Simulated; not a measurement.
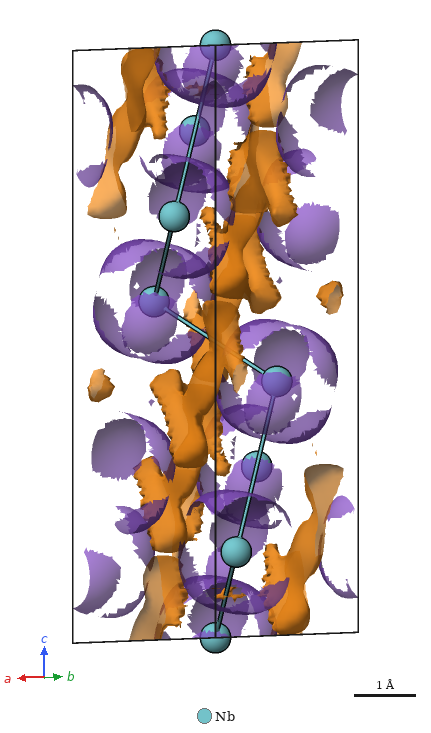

Figure. Nb. Density of the crystal less the sum of free-atom densities: orange surfaces at +0.05 and purple ones at −0.05 e/Å³, in the conventional cell seen along [110] (the regions close to the nuclei are left out). Cores are masked to 1.0 Å (Nb).

Space group P-1; the calculation finds a residual pressure of about −9 GPa at this fixed cell. This isn't the usual form at ambient conditions. The cell comes from a database of computed structures, not from a measurement.

These are results of DFT LDA, scalar-relativistic, plane waves, PAW, not measurements.

The plotted fields are those of the smooth pseudo-waves, so they aren't physical inside the PAW spheres.

**What does the deformation density say about the bonding?**

Nb–Nb (2.78 Å): Δρ is +0.06 e/Å³ at the midpoint.
- Over the whole cell, outside the masked cores, the largest gain, 0.06 e/Å³, lies 1.4 Å from a niobium nucleus, and the largest loss lies at the edge of the masked core of Nb.
- In all about 0.41 e an atom is rearranged against the free atoms.

The run behind this (7 atoms in its input) took 2 min on 2 threads of Arm Neoverse N1, with a peak memory of 1.2 GiB. Command: `dft run input.yaml --threads 2 --pin off --max-ram 4096MiB --backend cpu --events-out ev --progress --plain --runs-dir out`. The host was shared, and the program was a development build.
